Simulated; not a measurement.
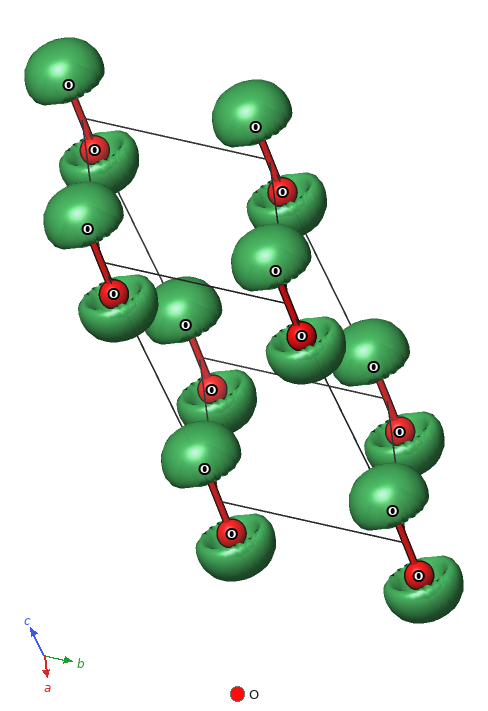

Figure 1: O. Isosurface of the ELF at 0.8 (green), seen at an oblique angle. Only the valence region is drawn (cores and ρ < 0.01 e/Å³ removed). Sticks mark near contacts.

Space group C2/m; a cell that goes back to a database of computed crystals (as listed there, or changed since), not necessarily the ambient phase.

Computed with DFT, PBE, PAW with the program's default frozen-core files, fully relativistic files with spin-orbit coupling.

```cif
data_structure
_symmetry_space_group_name_H-M 'P 1'
_symmetry_Int_Tables_number 1
_cell_length_a 3.3006
_cell_length_b 3.3006
_cell_length_c 4.3629
_cell_angle_alpha 118.303
_cell_angle_beta 118.303
_cell_angle_gamma 60.486
_cell_volume 34.58
loop_
_atom_site_label
_atom_site_type_symbol
_atom_site_fract_x
_atom_site_fract_y
_atom_site_fract_z
_atom_site_occupancy
O1 O 0.02545 0.02545 0.15557 1
O2 O 0.97455 0.97455 0.84443 1
```

What do the ELF domains correspond to?

Answer. The ELF exceeds this value in two lobes on O, pointing away from the bonds (lone pairs, which may merge into one lobe), counted in one cell of 2 atoms. Any copies at cell faces, edges or corners count once. Profiles from the grid: O–O (1.22 Å): the ELF peaks at about 0.75 between the atoms (inside overlapping PAW spheres, so only a guide), as expected for a covalent bond.

Cost: the run behind this (2 atoms in its input) took 5.8 s on 4 threads of Intel Xeon Platinum 8259CL (Skylake/Cascade Lake), with a peak memory of 0.5 GiB. Launch command: `dft run input.yaml --threads 4 --pin off --max-ram 7168MiB --backend cpu --events-out ev --progress --plain --runs-dir out`. The host was shared with other jobs. The program was a development build.
